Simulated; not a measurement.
```
CELL_PARAMETERS angstrom
5.51424 0.00000 0.00000
0.00000 5.51424 0.00000
0.00000 0.00000 5.51424
ATOMIC_POSITIONS crystal
Yb 0.50000 0.00000 0.00000
Yb 0.00000 0.50000 0.00000
Yb 0.00000 0.00000 0.50000
Yb 0.50000 0.50000 0.50000
P 0.00000 0.00000 0.00000
P 0.50000 0.50000 0.00000
P 0.50000 0.00000 0.50000
P 0.00000 0.50000 0.50000
```

Space group Fm-3m; computed pressure about 14 GPa in this cell; no Hubbard U on the f states and no spin–orbit coupling; spin-polarised.

Level of theory: Kohn-Sham DFT of a periodic cell, BHLYP, built-in PAW.

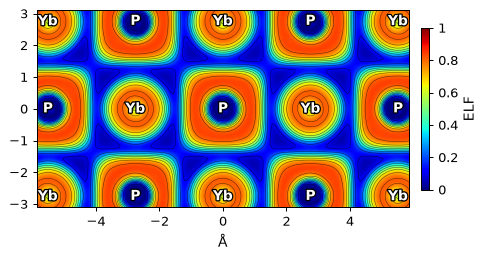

YbP. Electron localisation function on the (010) plane of the conventional cell.

Core electrons are frozen (PAW), and the valence fields are smoothed inside the atomic spheres.

Question: What does the map show?

Answer:
- Atoms in the plane: Yb and P.
- Yb–P (2.76 Å): the ELF peaks at about 0.85 in the valence shell of P, 0.9 Å from its nucleus, and is about 0.25 at the midpoint.
- The features right at Yb lie inside the PAW spheres, where the map follows smoothed inner orbitals and isn't to be read closely.

Run time: the BHLYP single point behind this (2 atoms in its input) took 29 s (wall time) on 2 threads of AMD EPYC 7B13 (Zen 3), with a peak memory of 0.69 GiB. The command was `dft run input.yaml --threads 2 --pin off --max-ram 5632MiB --backend cpu --events-out ev --progress --plain --runs-dir out`. The host was shared, and the program was a development build.
